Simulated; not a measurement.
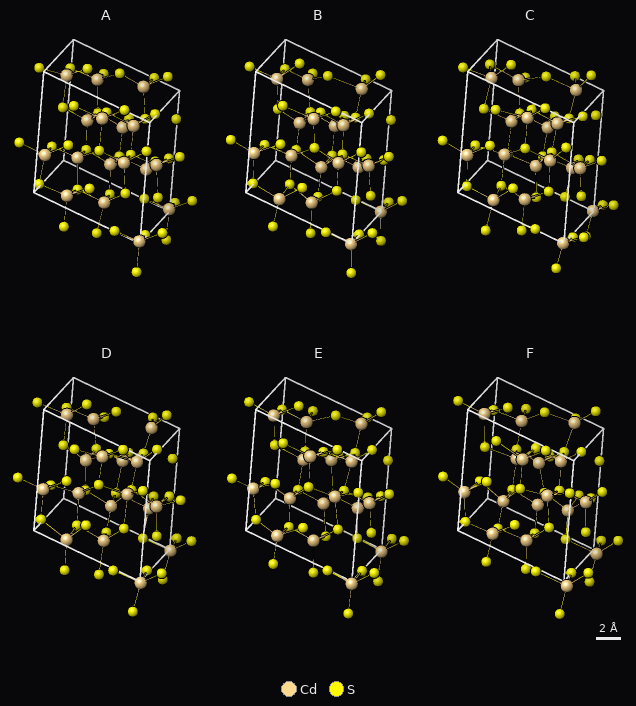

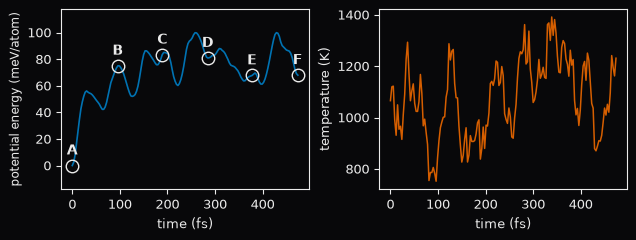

A Born-Oppenheimer molecular dynamics run of a 32-atom cell of CdS, 474 fs long. It starts from the last geometry of an earlier run, with fresh velocities. Frames (A at 0 fs, B at 96 fs, C at 189 fs, D at 285 fs, E at 378 fs, F at 474 fs) and the history of the run. Style: ball-and-stick. Shown: the simulation cell, slightly off an axis. Bonds to atoms that aren't drawn are left out.

The calculation used DFT PBEsol, scalar-relativistic, plane waves, PAW. Run with plane-wave cutoff 420 eV; k-point mesh 2 × 2 × 2; Fermi-Dirac smearing 0.0948 eV; volume 1.03 times that of the reference cell; Langevin thermostat (NVT); set temperature 1100 K; time step 3 fs; friction 0.02 per fs.

Input
```yaml
crystal:
  lattice:
    - [-5.8818651109, 5.8818651109, -5.8818651109]
    - [5.8818651109, -5.8818651109, -5.8818651109]
    - [-5.8818651109, -5.8818651109, 5.8818651109]
  atoms:
    - { symbol: Cd, position: [0.505885152, 0.2496673459, 0.26165485] }
    - { symbol: Cd, position: [0.2019481157, 0.2349516511, 0.4828355257] }
    - { symbol: Cd, position: [0.0091898625, 0.2497606829, 0.7753202274] }
    - { symbol: Cd, position: [0.7453015499, 0.0108282898, 0.2475578979] }
    - { symbol: Cd, position: [0.7427684039, 0.2394567102, 0.0067705509] }
    - { symbol: Cd, position: [0.4743361227, -0.0368920321, 0.4945358922] }
    - { symbol: Cd, position: [0.2555612659, 0.0277841842, 0.7829131066] }
    - { symbol: Cd, position: [0.0199598067, 0.7610133738, 0.2519053086] }
    - { symbol: Cd, position: [0.998890947, 0.993988752, 1.0152490472] }
    - { symbol: Cd, position: [0.7324124888, 0.7301579795, 0.4826495073] }
    - { symbol: Cd, position: [0.48974017, 0.730028097, 0.7238102678] }
    - { symbol: Cd, position: [0.2244455481, 0.4814622029, 0.230276764] }
    - { symbol: Cd, position: [0.2427994813, 0.7294724543, -0.0186164913] }
    - { symbol: Cd, position: [0.0167324253, 0.5153307931, 0.4943628346] }
    - { symbol: Cd, position: [0.7759218625, 0.5101183049, 0.7673919692] }
    - { symbol: Cd, position: [0.5541957418, 0.5366599406, 0.0246404892] }
    - { symbol: S, position: [0.4922271373, 0.0044165092, 0.2472022853] }
    - { symbol: S, position: [0.2456153329, 0.0131994472, 0.5089633826] }
    - { symbol: S, position: [-0.0027792529, -0.0092045792, 0.7588084931] }
    - { symbol: S, position: [0.7838509114, 0.7778114963, 0.2627936042] }
    - { symbol: S, position: [0.7365124751, -0.0233996293, -0.0091732044] }
    - { symbol: S, position: [0.4923722006, 0.7257259771, 0.4845894995] }
    - { symbol: S, position: [0.2712257113, 0.7758516286, 0.7432471471] }
    - { symbol: S, position: [0.0032883003, 0.5031851001, 0.2462855633] }
    - { symbol: S, position: [0.0218640177, 0.766439622, 0.0114871118] }
    - { symbol: S, position: [0.7565646679, 0.5024025722, 0.4936886617] }
    - { symbol: S, position: [0.4839453842, 0.4738726603, 0.726685847] }
    - { symbol: S, position: [0.2736003058, 0.2646837112, 0.2714937355] }
    - { symbol: S, position: [0.2800659048, 0.513290722, 0.0109832795] }
    - { symbol: S, position: [-0.0181100798, 0.2729198015, 0.5024375668] }
    - { symbol: S, position: [0.7440978251, 0.2354322479, 0.7481320567] }
    - { symbol: S, position: [0.5147153976, 0.2752042372, 0.0118674461] }
basis:
  ecutwfc: 420
kpoints:
  mp_grid: { grid: [2, 2, 2], shift: [0.5, 0.5, 0.5] }
hamiltonian:
  xc: pbesol
scf:
  occupations: { method: fermi_dirac, width: 0.0948 }
  lower_state_search: "off"
  convergence: { dr2_threshold: 1.0e-07 }
output:
  forces: true
  stress: true
md:
  timestep: 3.0
  n_steps: 158
  ensemble: nvt_langevin
  temperature: 1100.0
  initial_velocities: maxwell_boltzmann
  seed: 15697
  friction: 0.02
```

Run as
```bash
dft run input.yaml --threads 4 --pin off --max-ram 9216MiB --backend cpu --events-out ev --progress --plain --runs-dir out
```

> Describe the run.

In the second half of the run the atoms are, in the root-mean-square, this far from where they began (common drift taken out): Cd 0.46 Å, S 0.35 Å. Against the typical shortest distance between atoms in the first frame, about 2.4 Å these are large excursions, but over 474 fs one can't yet tell strong vibration from the start of diffusion. Over the second half the temperature averages 1140 K (spread ±132 K). The potential energy in the second half lies on average 80.7 meV per atom above the first frame. The mean pressure there is 0.1 GPa.

Time and hardware: the PBEsol dynamics run behind this (32 atoms in its input) took 16 min on 4 threads of AMD EPYC 9R45 (Zen 5), with a peak memory of 4.1 GiB. The host was shared, and the program was a development build.
